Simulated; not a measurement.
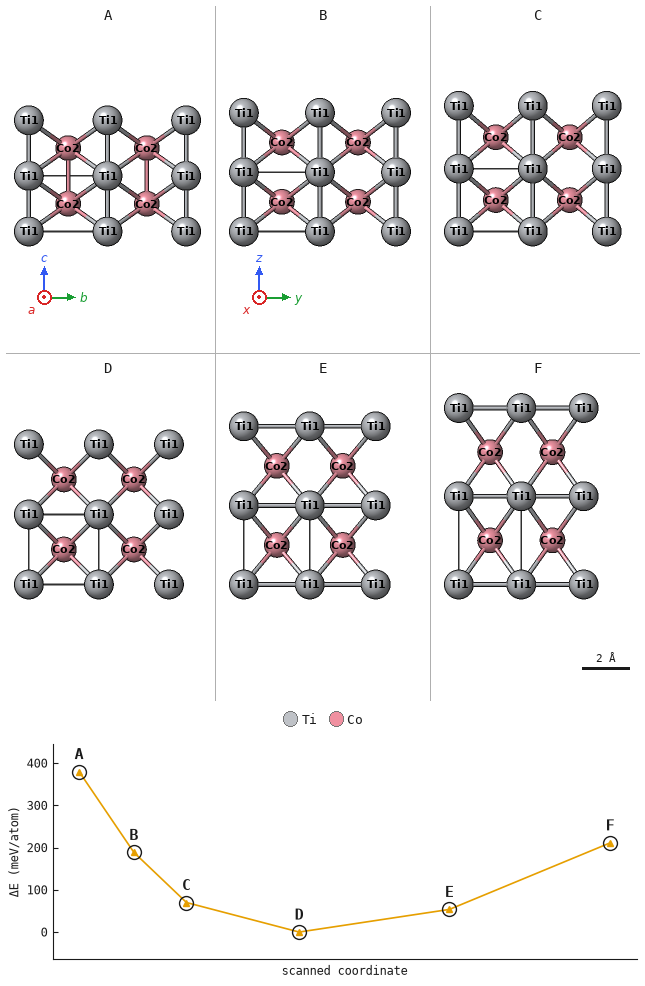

Frames of a one-coordinate scan of a crystal of TiCo (Pm-3m). x, y and z are the Cartesian axes of the input. A ball-and-stick model of the cell of the calculation, repeated 2 × 2 × 2 with one cell outlined, seen along the a axis.

Theory: DFT PBEsol, scalar-relativistic, plane waves, PAW. (plane-wave cutoff 420 eV; k-point mesh 18 × 18 × 18; occupations gaussian; smearing width 0.15 eV; collinear spin). Energies (free energies at the smearing named) are counted from the cell as listed in its source, which wasn't relaxed.

Q: Which coordinate changes from frame to frame?

A: The ratio of the cell's length along z to its lengths across, counted as 1 for the reference, is changed at fixed volume (a tetragonal or Bain path), with the atoms kept at their fractional coordinates. In the frames the relative ratio is 0.707 (A), 0.78 (B), 0.85 (C), 1.00 (D), 1.20 (E), 1.414 (F). Of the computed points the lowest is at the relative ratio 1.00, 0 meV/atom. At the ends of the scan the energy is 380 meV/atom (0.707) and 211 meV/atom (1.414). The unrelaxed reference is under a pressure of −7.6 GPa. The distortion takes the space group from Pm-3m to P4/mmm. At the relative ratio 1.414 the cell of the drawing goes a 2.986 → 2.660 Å, b 2.986 → 2.660 Å, c 2.986 → 3.762 Å.

Run times: 6 of the runs behind this (PBEsol single point; inputs of 2 atoms) took 10 to 92 s of wall time each (median 67 s), on one thread of Intel Xeon 6975P-C (Granite Rapids). Launch command: `dft run input.yaml --threads 1 --pin off --max-ram 2560MiB --backend cpu --events-out ev --progress --plain --runs-dir out`. The hosts were shared with other jobs. The program was a development build.
